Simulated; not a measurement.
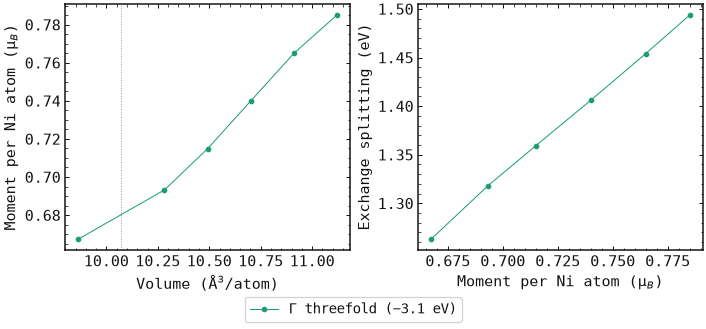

Left: net moment of the cell per Ni atom against volume. Right: exchange splitting (minority less majority energy of one level, in eV) against that moment. Levels are named by k point, degeneracy and the majority energy from the Fermi level at the middle volume. One run is left out (dotted line).

System: fcc Ni, space group Fm-3m, 1 atom in the primitive cell. The ferromagnetic cell is scaled at fixed shape and fractional positions; at the middle volume, cubic a = 3.475 Å. Computed with an electronic-structure code: r2SCAN, all-electron LAPW, collinear spin, ferromagnetic start, no spin-orbit coupling, 13×13×13 k mesh, Fermi-Dirac smearing of 0.05 eV.

| volume (Å³/atom) | moment (μB per Ni) | Γ threefold (−3.1 eV) |
| --- | --- | --- |
| 9.86 | 0.67 | 1.26 |
| 10.28 | 0.69 | 1.32 |
| 10.49 | 0.71 | 1.36 |
| 10.70 | 0.74 | 1.41 |
| 10.91 | 0.76 | 1.45 |
| 11.12 | 0.79 | 1.49 |

**Estimate the moment and the splittings at 10.07 Å³/atom.**

A straight line through the other moments gives 0.68 μB, and straight lines of splitting against moment then give 1.29 eV. The run gives 0.68 μB and 1.29 eV.

The moment grows from 0.67 to 0.79 μB as the cell expands, and the splitting follows: 1.26 to 1.49 eV for Γ threefold (−3.1 eV). Splitting over moment is 1.90 eV per μB, nearly constant, as the Stoner picture Δ = I·m has it.

The k mesh is thin for a metal, so its Fermi level is uncertain.

Wall time of the runs: r2SCAN single point (6 runs), 20 to 24 s each; r2SCAN band structure, 26 s. They ran on 2 threads of Arm Neoverse V1. Launch command: `dft run input.yaml --threads 2 --pin off --max-ram 6144MiB --backend cpu --events-out ev --progress --plain --runs-dir out`. The times give a sense of scale, and aren't a controlled comparison. The hosts were shared, so the times are rough. The program was a development build.
